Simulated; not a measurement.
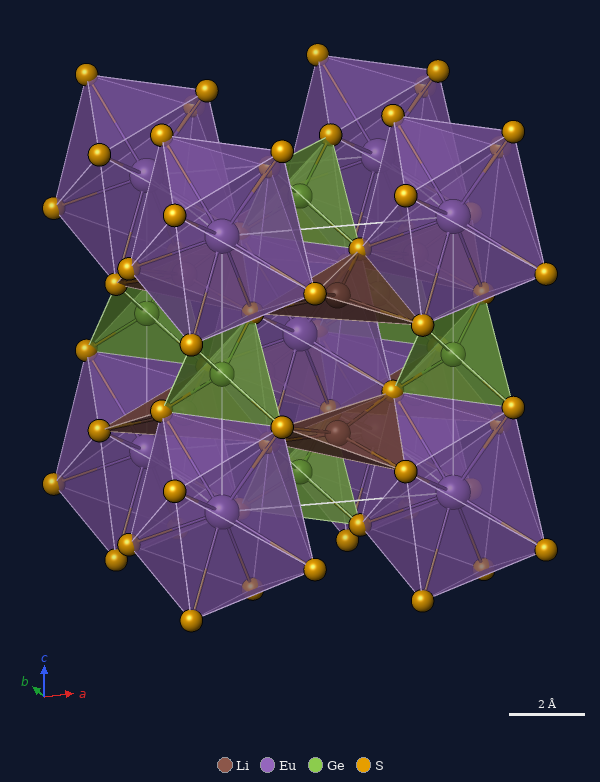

*The structure as given in the input (polyhedral view of the cell 2 times as large as that of the calculation, set on its symmetry axes, seen slightly off an axis; polyhedra are completed across the faces of the cell). An atom can appear more than once, as a periodic image.*

## Geometry relaxation, with input and output: Li$_{2}$EuGeS$_{4}$ (part 1 of 2)

- system: Li$_{2}$EuGeS$_{4}$ (I-42m, 8 atoms in the cell)
- method: DFT, PBE, plane waves, PAW, spin-polarised

The structure derives from an entry of the Crystallography Open Database. Figures and captions count atoms from 1; the log counts them from 0 in places.

What the program printed
```
Engine: dft, x86_64-unknown-linux-gnu
Pseudopotentials: kind: paw
Pseudopotential: Li, paw, valence charge 3, recommended cutoff 420 eV (normal), Li.paw
Pseudopotential: Eu, paw, valence charge 17, recommended cutoff 420 eV (normal), Eu.paw
Pseudopotential: Ge, paw, valence charge 14, recommended cutoff 420 eV (normal), Ge.paw
Pseudopotential: S, paw, valence charge 6, recommended cutoff 420 eV (normal), S.paw
Functional definition: PBE
  parameter kappa = 0.804
  parameter beta = 0.06672455060314922
  exchange = pbe_x(kappa = kappa, mu = beta*pi^2/3)
  correlation = pbe_c(beta = beta)
Crystal: 8 atoms, lattice volume = 166.470 Å³
Basis set: ecut = 420 eV, 3237 PW (Γ), exchange–correlation on 90×90×90 points (8 copies of the dense FFT grid, shifted against one another)
Bands: 43, of which v1, the nominal top of the filled ones, is band 31 counted from 1 (30 counted from 0)
Symmetry: 8 space group operations
Space group: I-42m (ITA 121), of the structure as read, at distance tolerance 5.5e-5 Å
Magnetic group: BNS 121.327 (UNI 987), of the structure as read, at distance tolerance 5.5e-5 Å
k-points: 102 of 1000 (time reversal used)
Non-local potential: Li, projectors of the file, l = 0: 3, l = 1: 2, l = 2: 1
Non-local potential: Eu, projectors of the file, l = 0: 3, l = 1: 2, l = 2: 2, l = 3: 3
Non-local potential: Ge, projectors of the file, l = 0: 2, l = 1: 2, l = 2: 3, l = 3: 1
Non-local potential: S, projectors of the file, l = 0: 2, l = 1: 2, l = 2: 2
PAW form: soft (Blöchl's): semilocal exchange-correlation on the pseudo side does not see the compensation charge
PAW one-centre angular grid: Li, 110 points (default); XC on 64 Gauss nodes
PAW one-centre angular grid: Eu, 590 points (default); XC on 64 Gauss nodes
PAW one-centre angular grid: Ge, 590 points (default); XC on 64 Gauss nodes
PAW one-centre angular grid: S, 110 points (default); XC on 64 Gauss nodes
Initial density: superposition of atomic densities (chi_scale 0.1, normalization cell, long waves kept (reshape's long-wave potential 0.01 eV rms))
Starting moments: Σ|m| = 7.51 μB on 1 of 8 sites
Initial wavefunctions: pseudopotential atomic-orbital guess
Functional: x = pbe(κ = 0.804, μ = 0.2195149727645171), c = pbe(β = 0.06672455060314922)
SCF iter   1: F=—  HF=-17088.690527 eV  |F-HF|=—  |Δ(HF+E_count)|=         —  Δρ=1.64e-1 (↑1.64e-1 ↓1.08e-1)  dr2=7.95e0  dr2_m=2.74e1  M=7.000 μB ∫|m|=7.342 μB  β_m=1.00  ethr=3.10e-3  ⟨swp⟩=8.1  Hψ=39984  notcnv=0  defer=1
preconditioner: auto → Resta (q_TF=auto, 2.308 Å⁻¹)  ε∞=5.4  [insulator: Δε(μ)=1.081 eV  Ē_g=8.883 eV  σ=0.050 eV  W_gap=1.00  n_scr=42 (ndim 8)  ℏωp=18.7 eV  f_vac=0.000  D(μ)=0.00/eV (n_scr^D=0)  ε∞_Penn≈5.4]
spin=Collinear: Resta preconditioning applied to the charge; magnetization (m = ρ↑ − ρ↓) channel mixes plain (no charge-response kernel on spin).
SCF iter   2: F=—  HF=-17082.681334 eV  |F-HF|=—  |Δ(HF+E_count)|=    6.01e0  Δρ=3.79e-2 (↑3.79e-2 ↓1.83e-2)  dr2=2.20e0  dr2_m=8.63e-1  M=7.000 μB ∫|m|=7.179 μB  β_m=1.00  ethr=3.10e-3  ⟨swp⟩=3.6  Hψ=22871  notcnv=0  defer=804
SCF iter   3: F=—  HF=-17083.356833 eV  |F-HF|=—  |Δ(HF+E_count)|=   6.75e-1  Δρ=7.75e-3 (↑7.75e-3 ↓6.95e-3)  dr2=3.46e-1  dr2_m=3.26e-3  M=7.000 μB ∫|m|=7.113 μB  β_m=1.00  ethr=3.10e-3  ⟨swp⟩=3.6  Hψ=23333  notcnv=0  defer=658
SCF iter   4: F=—  HF=-17086.504634 eV  |F-HF|=—  |Δ(HF+E_count)|=    3.15e0  Δρ=6.08e-3 (↑6.08e-3 ↓3.05e-3)  dr2=1.30e-1  dr2_m=6.88e-3  M=7.000 μB ∫|m|=7.128 μB  β_m=1.00  ethr=5.68e-4  ⟨swp⟩=3.6  Hψ=18177  notcnv=0  defer=656
SCF iter   5: F=—  HF=-17087.817934 eV  |F-HF|=—  |Δ(HF+E_count)|=    1.31e0  Δρ=1.32e-2 (↑1.32e-2 ↓2.11e-3)  dr2=2.58e-1  dr2_m=7.46e-2  M=6.964 μB ∫|m|=7.038 μB  β_m=0.30  ethr=2.14e-4  ⟨swp⟩=4.2  Hψ=22805  notcnv=0  defer=1048
SCF iter   6: F=—  HF=-17088.400525 eV  |F-HF|=—  |Δ(HF+E_count)|=   5.83e-1  Δρ=5.20e-3 (↑5.20e-3 ↓2.59e-3)  dr2=8.08e-2  dr2_m=4.78e-3  M=7.000 μB ∫|m|=7.112 μB  β_m=1.00  ethr=2.14e-4  ⟨swp⟩=4.3  Hψ=22036  notcnv=0  defer=707
SCF iter   7: F=—  HF=-17088.733339 eV  |F-HF|=—  |Δ(HF+E_count)|=   3.33e-1  Δρ=3.48e-3 (↑3.48e-3 ↓8.92e-4)  dr2=1.45e-2  dr2_m=6.58e-3  M=6.996 μB ∫|m|=7.080 μB  β_m=0.30  ethr=1.33e-4  ⟨swp⟩=3.4  Hψ=21426  notcnv=0  defer=1047
SCF iter   8: F=—  HF=-17088.860127 eV  |F-HF|=—  |Δ(HF+E_count)|=   1.27e-1  Δρ=9.79e-4 (↑9.60e-4 ↓9.79e-4)  dr2=3.93e-3  dr2_m=3.92e-4  M=7.000 μB ∫|m|=7.096 μB  β_m=1.00  ethr=2.37e-5  ⟨swp⟩=2.9  Hψ=16640  notcnv=0  defer=1051
SCF iter   9: F=—  HF=-17088.927894 eV  |F-HF|=—  |Δ(HF+E_count)|=   6.78e-2  Δρ=7.12e-4 (↑7.12e-4 ↓4.18e-4)  dr2=1.76e-3  dr2_m=1.18e-4  M=7.000 μB ∫|m|=7.097 μB  β_m=1.00  ethr=6.45e-6  ⟨swp⟩=2.5  Hψ=14702  notcnv=0  defer=1051
SCF iter  10: F=—  HF=-17088.956846 eV  |F-HF|=—  |Δ(HF+E_count)|=   2.90e-2  Δρ=5.36e-4 (↑5.36e-4 ↓2.41e-4)  dr2=8.99e-4  dr2_m=6.30e-5  M=7.000 μB ∫|m|=7.097 μB  β_m=0.30  ethr=2.88e-6  ⟨swp⟩=2.2  Hψ=12263  notcnv=0  defer=1046
Mixer restart at iter 10: flushing history
spin-set hold released at iteration 10 (site moments contracting): the magnetisation degrees of freedom join the quasi-Newton model from the next iteration; the mixer history was flushed
SCF iter  11: F=—  HF=-17088.969141 eV  |F-HF|=—  |Δ(HF+E_count)|=   1.23e-2  Δρ=2.42e-4 (↑2.30e-4 ↓2.42e-4)  dr2=2.73e-5  dr2_m=7.93e-5  M=7.000 μB ∫|m|=7.095 μB  β_m=0.54  ethr=1.47e-6  ⟨swp⟩=2.4  Hψ=14700  notcnv=0  defer=1046
SCF iter  12: F=—  HF=-17088.981885 eV  |F-HF|=—  |Δ(HF+E_count)|=   1.27e-2  Δρ=9.40e-4 (↑9.40e-4 ↓2.11e-4)  dr2=2.00e-3  dr2_m=2.27e-4  M=7.000 μB ∫|m|=7.098 μB  β_m=0.44  ethr=4.48e-8  ⟨swp⟩=3.1  Hψ=19874  notcnv=0  defer=1041
SCF iter  13: F=—  HF=-17088.981810 eV  |F-HF|=—  |Δ(HF+E_count)|=   7.46e-5  Δρ=2.78e-4 (↑2.78e-4 ↓1.29e-4)  dr2=3.61e-5  dr2_m=6.26e-5  M=7.000 μB ∫|m|=7.095 μB  β_m=0.72  ethr=4.48e-8  ⟨swp⟩=3.0  Hψ=17888  notcnv=0  defer=1041
SCF iter  14: F=—  HF=-17088.981831 eV  |F-HF|=—  |Δ(HF+E_count)|=   2.11e-5  Δρ=1.11e-4 (↑1.11e-4 ↓3.05e-5)  dr2=1.11e-5  dr2_m=7.37e-6  M=7.000 μB ∫|m|=7.095 μB  β_m=0.86  ethr=4.48e-8  ⟨swp⟩=2.0  Hψ=9534  notcnv=0  defer=1041
SCF iter  15: F=—  HF=-17088.981831 eV  |F-HF|=—  |Δ(HF+E_count)|=   3.79e-7  Δρ=4.60e-6 (↑4.60e-6 ↓3.21e-6)  dr2=1.67e-7  dr2_m=4.22e-9  M=7.000 μB ∫|m|=7.095 μB  β_m=0.93  ethr=1.82e-8  ⟨swp⟩=2.0  Hψ=9378  notcnv=0  defer=1041
iter 16 did not close the SCF: its close was put off until two iterations running show no level that it waits for move by more than its bar (scf_convergence_deferred on its scf_iter line)
SCF iter  16: F=-17088.981831 eV  HF=-17088.981831 eV  |F-HF|=1.71e-9  |Δ(HF+E_count)|=   1.16e-7  Δρ=2.00e-6 (↑2.00e-6 ↓1.47e-6)  dr2=2.37e-8  dr2_m=1.90e-9  M=7.000 μB ∫|m|=7.095 μB  β_m=0.87  ethr=1.64e-10  ⟨swp⟩=13.7  Hψ=44577  notcnv=0
iter 17 did not close the SCF: its close was put off until two iterations running show no level that it waits for move by more than its bar (scf_convergence_deferred on its scf_iter line)
SCF iter  17: F=-17088.981831 eV  HF=-17088.981831 eV  |F-HF|=4.45e-9  |Δ(HF+E_count)|=   1.27e-8  Δρ=1.73e-6 (↑1.73e-6 ↓7.08e-7)  dr2=6.64e-9  dr2_m=9.16e-10  M=7.000 μB ∫|m|=7.095 μB  β_m=0.80  ethr=3.88e-11  ⟨swp⟩=2.0  Hψ=26408  notcnv=0
SCF iter  18: F=-17088.981831 eV  HF=-17088.981831 eV  |F-HF|=6.55e-11  |Δ(HF+E_count)|=  4.66e-10  Δρ=4.85e-7 (↑4.85e-7 ↓4.45e-7)  dr2=1.45e-9  dr2_m=6.23e-11  M=7.000 μB ∫|m|=7.095 μB  ethr=1.09e-11  ⟨swp⟩=1.9  Hψ=24769  notcnv=0
SCF 1 converged in 18 iterations: F = -17088.981831 eV  dr2 = 1.45e-9
  greatest PAW one-centre occupation: 1.000 electrons in one spin orbital (limit 2), on the Li atom at site 1 (counted from 0), in its partial waves of l = 0
relax step   1: F+E_penalty+E_count = -17088.98183107 eV  Δ(F+E_penalty+E_count) = +0.000e0 eV  max|allowed force component| = 2.180e-1 eV/Å  Δτ_max = 0.0000 Å  P = +0.612 GPa  Ω = 166.470 Å³  (18 SCF iters, dr2 threshold 1.00e-7 eV, accepted)
Crystal: 8 atoms, lattice volume = 165.819 Å³
Basis set: ecut = 420 eV, 3221 PW (Γ), exchange–correlation on 90×90×90 points (8 copies of the dense FFT grid, shifted against one another)
Initial density: handed on by an earlier stage of this run
Starting moments: Σ|m| = 7.51 μB on 1 of 8 sites; this step starts from the density that it was given
Initial wavefunctions: those handed on with the density
iter 1 solved again at ethr=8.70e-6 eV; its pass at ethr=3.10e-3 eV (dr2=5.30e-3 eV) is discarded
SCF iter   1: F=—  HF=-17089.000739 eV  |F-HF|=—  |Δ(HF+E_count)|=         —  Δρ=1.02e-3 (↑1.02e-3 ↓7.69e-4)  dr2=5.47e-3  dr2_m=2.38e-4  M=6.998 μB ∫|m|=7.090 μB  β_m=0.30  ethr=8.70e-6  ⟨swp⟩=2.3  Hψ=41032  notcnv=0
preconditioner: auto → Resta (q_TF=auto, 2.309 Å⁻¹)  ε∞=4.6  [insulator: Δε(μ)=0.085 eV  Ē_g=9.800 eV  σ=0.050 eV  W_gap=0.77  n_scr=42 (ndim 8)  ℏωp=18.7 eV  f_vac=0.017  D(μ)=0.11/eV (n_scr^D=0)  ε∞_Penn≈4.6]
spin=Collinear: Resta preconditioning applied to the charge; magnetization (m = ρ↑ − ρ↓) channel mixes plain (no charge-response kernel on spin).
SCF iter   2: F=—  HF=-17088.999950 eV  |F-HF|=—  |Δ(HF+E_count)|=   7.89e-4  Δρ=5.47e-4 (↑5.47e-4 ↓5.14e-4)  dr2=2.11e-3  dr2_m=1.12e-4  M=6.999 μB ∫|m|=7.092 μB  β_m=0.38  ethr=8.70e-6  ⟨swp⟩=2.2  Hψ=10530  notcnv=0
SCF iter   3: F=—  HF=-17088.999645 eV  |F-HF|=—  |Δ(HF+E_count)|=   3.06e-4  Δρ=4.85e-4 (↑4.85e-4 ↓2.95e-4)  dr2=7.62e-4  dr2_m=6.25e-5  M=6.998 μB ∫|m|=7.089 μB  β_m=0.38  ethr=3.46e-6  ⟨swp⟩=2.5  Hψ=12835  notcnv=0
SCF iter   4: F=—  HF=-17088.999617 eV  |F-HF|=—  |Δ(HF+E_count)|=   2.73e-5  Δρ=9.56e-5 (↑9.56e-5 ↓9.11e-5)  dr2=3.38e-5  dr2_m=3.04e-6  M=6.998 μB ∫|m|=7.090 μB  β_m=0.61  ethr=1.25e-6  ⟨swp⟩=2.0  Hψ=13909  notcnv=0  defer=5
SCF iter   5: F=—  HF=-17088.999622 eV  |F-HF|=—  |Δ(HF+E_count)|=   5.03e-6  Δρ=3.10e-5 (↑3.10e-5 ↓1.98e-5)  dr2=3.63e-6  dr2_m=2.52e-7  M=6.998 μB ∫|m|=7.090 μB  β_m=0.63  ethr=5.54e-8  ⟨swp⟩=2.8  Hψ=14630  notcnv=0  defer=5
SCF iter   6: F=—  HF=-17088.999622 eV  |F-HF|=—  |Δ(HF+E_count)|=   3.93e-8  Δρ=1.80e-5 (↑1.80e-5 ↓7.23e-6)  dr2=9.17e-7  dr2_m=8.68e-8  M=6.998 μB ∫|m|=7.090 μB  β_m=0.81  ethr=1.31e-9  ⟨swp⟩=7.4  Hψ=39012  notcnv=0
SCF iter   7: F=-17088.999623 eV  HF=-17088.999623 eV  |F-HF|=1.41e-8  |Δ(HF+E_count)|=   2.16e-7  Δρ=4.73e-6 (↑4.73e-6 ↓2.08e-6)  dr2=6.09e-8  dr2_m=7.14e-9  M=6.998 μB ∫|m|=7.090 μB  ethr=1.31e-9  ⟨swp⟩=5.0  Hψ=29171  notcnv=0
SCF 2 converged in 7 iterations: F = -17088.999623 eV  dr2 = 6.09e-8
relax step   2: F+E_penalty+E_count = -17088.99962258 eV  Δ(F+E_penalty+E_count) = -1.779e-2 eV  max|allowed force component| = 5.229e-2 eV/Å  Δτ_max = 0.0225 Å  P = +0.263 GPa  Ω = 165.819 Å³  energy of the carried Pulay correction = +1.188e-4 eV  (7 SCF iters, dr2 threshold 8.00e-7 eV, accepted)
Crystal: 8 atoms, lattice volume = 166.205 Å³
iter 1 solved again at ethr=1.00e-6 eV; its pass at ethr=3.10e-3 eV (dr2=6.12e-4 eV) is discarded
SCF iter   1: F=—  HF=-17089.000817 eV  |F-HF|=—  |Δ(HF+E_count)|=         —  Δρ=6.59e-4 (↑6.59e-4 ↓2.57e-4)  dr2=7.29e-4  dr2_m=2.42e-4  M=6.998 μB ∫|m|=7.087 μB  β_m=0.30  ethr=1.00e-6  ⟨swp⟩=2.5  Hψ=40106  notcnv=0
preconditioner: auto → Resta (q_TF=auto, 2.309 Å⁻¹)  ε∞=4.6  [insulator: Δε(μ)=0.095 eV  Ē_g=9.786 eV  σ=0.050 eV  W_gap=0.82  n_scr=42 (ndim 8)  ℏωp=18.7 eV  f_vac=0.018  D(μ)=0.13/eV (n_scr^D=0)  ε∞_Penn≈4.6]
spin=Collinear: Resta preconditioning applied to the charge; magnetization (m = ρ↑ − ρ↓) channel mixes plain (no charge-response kernel on spin).
SCF iter   2: F=—  HF=-17089.000739 eV  |F-HF|=—  |Δ(HF+E_count)|=   7.75e-5  Δρ=1.97e-4 (↑1.56e-4 ↓1.97e-4)  dr2=1.77e-4  dr2_m=1.53e-5  M=6.998 μB ∫|m|=7.089 μB  β_m=0.30  ethr=1.00e-6  ⟨swp⟩=2.0  Hψ=13052  notcnv=0
SCF iter   3: F=—  HF=-17089.000799 eV  |F-HF|=—  |Δ(HF+E_count)|=   5.98e-5  Δρ=1.94e-4 (↑1.94e-4 ↓1.42e-4)  dr2=9.92e-5  dr2_m=2.80e-5  M=6.998 μB ∫|m|=7.088 μB  β_m=0.43  ethr=2.91e-7  ⟨swp⟩=1.5  Hψ=11292  notcnv=0
SCF iter   4: F=—  HF=-17089.000790 eV  |F-HF|=—  |Δ(HF+E_count)|=   9.00e-6  Δρ=2.84e-5 (↑2.62e-5 ↓2.84e-5)  dr2=4.44e-6  dr2_m=1.70e-7  M=6.998 μB ∫|m|=7.089 μB  β_m=0.69  ethr=1.63e-7  ⟨swp⟩=2.0  Hψ=12447  notcnv=0
SCF iter   5: F=—  HF=-17089.000791 eV  |F-HF|=—  |Δ(HF+E_count)|=   8.89e-7  Δρ=1.34e-5 (↑1.34e-5 ↓6.12e-6)  dr2=5.37e-7  dr2_m=4.83e-8  M=6.998 μB ∫|m|=7.089 μB  β_m=0.68  ethr=7.28e-9  ⟨swp⟩=2.7  Hψ=14124  notcnv=0
SCF iter   6: F=-17089.000791 eV  HF=-17089.000791 eV  |F-HF|=8.71e-9  |Δ(HF+E_count)|=   3.21e-8  Δρ=3.73e-6 (↑3.73e-6 ↓2.48e-6)  dr2=5.46e-8  dr2_m=6.16e-9  M=6.998 μB ∫|m|=7.089 μB  ethr=2.92e-10  ⟨swp⟩=6.0  Hψ=34975  notcnv=0
SCF 3 converged in 6 iterations: F = -17089.000791 eV  dr2 = 5.46e-8
relax step   3: F+E_penalty+E_count = -17089.00079113 eV  Δ(F+E_penalty+E_count) = -1.169e-3 eV  max|allowed force component| = 2.959e-3 eV/Å  Δτ_max = 0.0062 Å  P = +0.010 GPa  Ω = 166.205 Å³  energy of the carried Pulay correction = +4.830e-5 eV  (6 SCF iters, dr2 threshold 1.78e-7 eV, accepted)
Initial wavefunctions: pseudopotential atomic-orbital guess (no wavefunctions were taken with the density)
iter 1 solved again at ethr=2.43e-7 eV; its pass at ethr=3.10e-3 eV (dr2=1.48e-4 eV) is discarded
SCF iter   1: F=—  HF=-17089.000662 eV  |F-HF|=—  |Δ(HF+E_count)|=         —  Δρ=3.79e-6 (↑3.79e-6 ↓3.22e-6)  dr2=5.87e-8  dr2_m=8.22e-9  M=6.998 μB ∫|m|=7.089 μB  β_m=0.30  ethr=2.43e-7  ⟨swp⟩=3.7  Hψ=64373  notcnv=0
eigensolver tolerance schedule: the retry pair's looser diagonalisation over-reported the residual by 2527.58 of it (diagonalisation noise at 0.25 of the residual, at the tolerance the schedule requests for it); recorded, not acted on — ethr = c·dr2/N_el stays at c = 1.0e-1
preconditioner: auto → Resta (q_TF=auto, 2.309 Å⁻¹)  ε∞=4.6  [insulator: Δε(μ)=0.083 eV  Ē_g=9.784 eV  σ=0.050 eV  W_gap=0.75  n_scr=42 (ndim 8)  ℏωp=18.7 eV  f_vac=0.018  D(μ)=0.11/eV (n_scr^D=0)  ε∞_Penn≈4.6]
spin=Collinear: Resta preconditioning applied to the charge; magnetization (m = ρ↑ − ρ↓) channel mixes plain (no charge-response kernel on spin).
SCF iter   2: F=—  HF=-17089.000745 eV  |F-HF|=—  |Δ(HF+E_count)|=   8.24e-5  Δρ=3.92e-6 (↑3.92e-6 ↓2.42e-6)  dr2=4.95e-8  dr2_m=5.40e-9  M=6.998 μB ∫|m|=7.089 μB  β_m=0.32  ethr=9.62e-11  ⟨swp⟩=3.1  Hψ=16892  notcnv=0
SCF iter   3: F=—  HF=-17089.000745 eV  |F-HF|=—  |Δ(HF+E_count)|=   1.08e-8  Δρ=1.84e-6 (↑1.54e-6 ↓1.84e-6)  dr2=1.95e-8  dr2_m=1.16e-9  M=6.998 μB ∫|m|=7.089 μB  β_m=0.49  ethr=8.11e-11  ⟨swp⟩=1.5  Hψ=9486  notcnv=0
SCF iter   4: F=—  HF=-17089.000745 eV  |F-HF|=—  |Δ(HF+E_count)|=   2.20e-8  Δρ=5.85e-7 (↑5.85e-7 ↓5.85e-7)  dr2=4.04e-9  dr2_m=4.12e-11  M=6.998 μB ∫|m|=7.089 μB  β_m=0.48  ethr=3.20e-11  ⟨swp⟩=2.0  Hψ=13878  notcnv=0
SCF iter   5: F=—  HF=-17089.000745 eV  |F-HF|=—  |Δ(HF+E_count)|=   2.55e-9  Δρ=5.99e-7 (↑5.99e-7 ↓3.01e-7)  dr2=1.21e-9  dr2_m=1.38e-10  M=6.998 μB ∫|m|=7.089 μB  β_m=0.74  ethr=6.62e-12  ⟨swp⟩=2.0  Hψ=13605  notcnv=0
SCF iter   6: F=—  HF=-17089.000745 eV  |F-HF|=—  |Δ(HF+E_count)|=  6.88e-10  Δρ=1.41e-7 (↑1.41e-7 ↓9.64e-8)  dr2=1.56e-10  dr2_m=3.08e-12  M=6.998 μB ∫|m|=7.089 μB  β_m=0.80  ethr=1.98e-12  ⟨swp⟩=2.2  Hψ=12207  notcnv=0
SCF iter   7: F=-17089.000745 eV  HF=-17089.000745 eV  |F-HF|=3.64e-12  |Δ(HF+E_count)|=  1.31e-10  Δρ=7.01e-8 (↑7.01e-8 ↓3.62e-8)  dr2=1.00e-11  dr2_m=2.36e-12  M=6.998 μB ∫|m|=7.089 μB  ethr=1.00e-12  ⟨swp⟩=4.6  Hψ=27121  notcnv=0
SCF 4 converged in 7 iterations: F = -17089.000745 eV  dr2 = 1.00e-11
relax step   4: F+E_penalty+E_count = -17089.00074455 eV  Δ(F+E_penalty+E_count) = +4.658e-5 eV  max|allowed force component| = 2.974e-3 eV/Å  Δτ_max = 0.0000 Å  P = +0.009 GPa  Ω = 166.205 Å³  stress off target by 3.62e-2 GPa  SCF on the basis re-selected at this cell (its energy is not comparable with the rows above)  (7 SCF iters)
```

Run time: the run behind this (8 atoms in its input) needed 44 s (wall time) on 8 threads of Intel Xeon 6975P-C (Granite Rapids), with a peak memory of 1.5 GiB. Launch command: `dft run input.yaml --threads 8 --pin off --max-ram 14336MiB --backend cpu --events-out ev --progress --plain --runs-dir out`. The host was shared with other jobs. The program was a development build.
